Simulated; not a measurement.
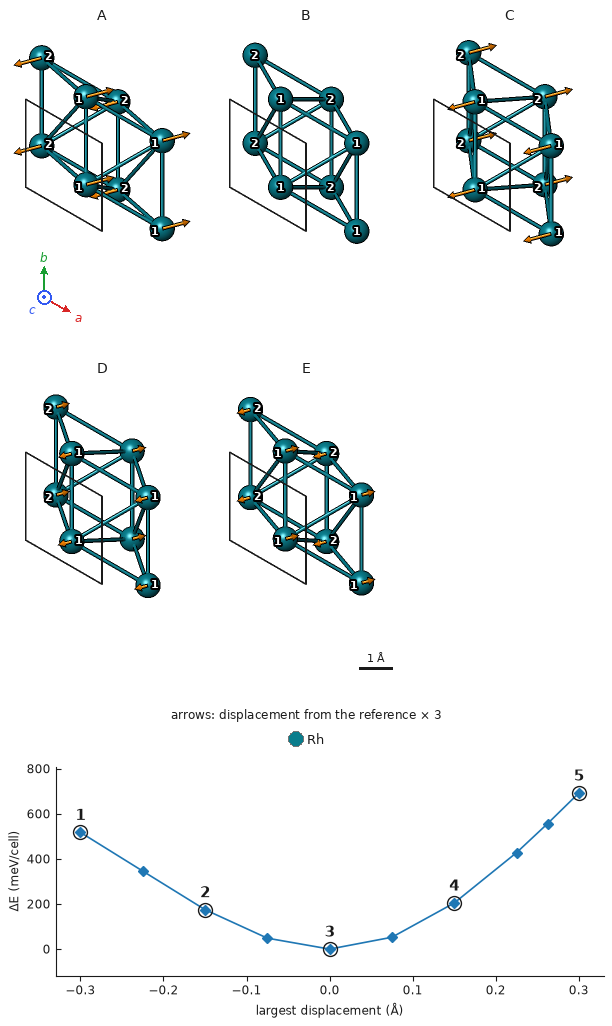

Energy scan for crystalline Rh (P6_3/mmc), in which a normal mode at the zone centre (one arbitrary combination within a set of 2 degenerate modes) is frozen in with the cell fixed, the amplitude being the largest displacement of an atom. The frames are shuffled; the numbered points of the plot belong to them. Style: ball-and-stick. Shown: the cell of the calculation, repeated 2 × 2 × 1 with one cell outlined, along the c axis. Orange arrows: displacements from the reference.

Theory: DFT PBEsol, scalar-relativistic, plane waves, PAW. Set-up: plane-wave cutoff 420 eV; k-point mesh 24 × 24 × 14; occupations gaussian; smearing width 0.15 eV; no spin polarisation. Energies (free energies at the smearing named) are counted from the relaxed crystal.

### Match the frames to the points.

Point 1 is frame C (the amplitude −0.30 Å, 518 meV/cell); 2 is frame D (the amplitude −0.15 Å, 175 meV/cell); 3 is frame B (the amplitude 0.00 Å, 0 meV/cell); 4 is frame E (the amplitude 0.15 Å, 204 meV/cell); 5 is frame A (the amplitude 0.30 Å, 692 meV/cell). The harmonic wavenumber of the mode is 157 cm⁻¹, a stable vibration. The lowest computed point lies at the amplitude 0.00 Å (0 meV/cell). At the ends of the scan the energy is 518 meV/cell (−0.30 Å) and 692 meV/cell (0.30 Å). The well is lopsided: at ±0.3000 Å the energy is 1.3 times higher on the positive side. At the highest point the shortest interatomic distance is 2.38 Å, against 2.66 Å in the reference.

Wall time of the runs, where recorded: PBEsol single point (10 runs, 2 atoms), 7 to 33 s each; PBEsol phonon run, 64 s. They ran on 2 threads of Arm Neoverse V2. Launch command: `dft run input.yaml --threads 2 --pin off --max-ram 5120MiB --backend cpu --events-out ev --progress --plain --runs-dir out`. The times give a sense of scale, and aren't a controlled comparison. The hosts were shared, and the program was a development build.
